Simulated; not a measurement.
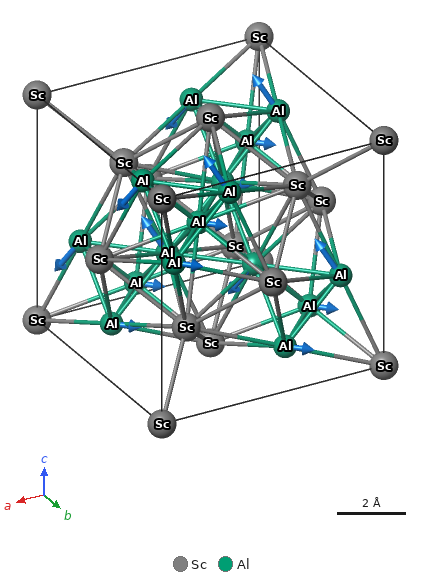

The lowest optical mode of crystalline ScAl2, space group Fd-3m (No. 227), at the zone centre. The blue arrows are the displacements of the atoms (eigenvector over the root of the mass), of arbitrary overall length and sign. Style: ball-and-stick. Shown: the conventional cell (4 times the calculation's cell), from a free direction. Lengths and directions refer to the drawn axes.

All numbers below come from an electronic-structure code, DFT PBE, scalar-relativistic, plane waves, PAW. Set-up: plane-wave cutoff 420 eV; k-point mesh 10 × 10 × 10; occupations fermi dirac; smearing width 0.15 eV; no spin polarisation.

The frequencies depend somewhat on the k-mesh and the smearing.

Question: Is the structure stable against all modes at this point?

Answer: Yes: this softest mode has a real frequency, and so have all others here. That speaks for this wave vector alone: the rest of the zone isn't judged here. This is the T₂u mode (triply degenerate; one member of the set is drawn) at 158 cm⁻¹, the lowest optical level, silent by symmetry (neither infrared- nor Raman-active). The Sc atoms stay at rest; atoms of one kind move against one another, with no net shift of their sublattice.

Run time: the PBE phonon run behind this took 13 min of wall time on one thread of Intel Xeon 6975P-C (Granite Rapids), with a peak memory of 2.2 GiB. Command: `dft run input.yaml --threads 1 --pin off --max-ram 2560MiB --backend cpu --events-out ev --progress --plain --runs-dir out`. The host was shared with other jobs. The program was a development build.
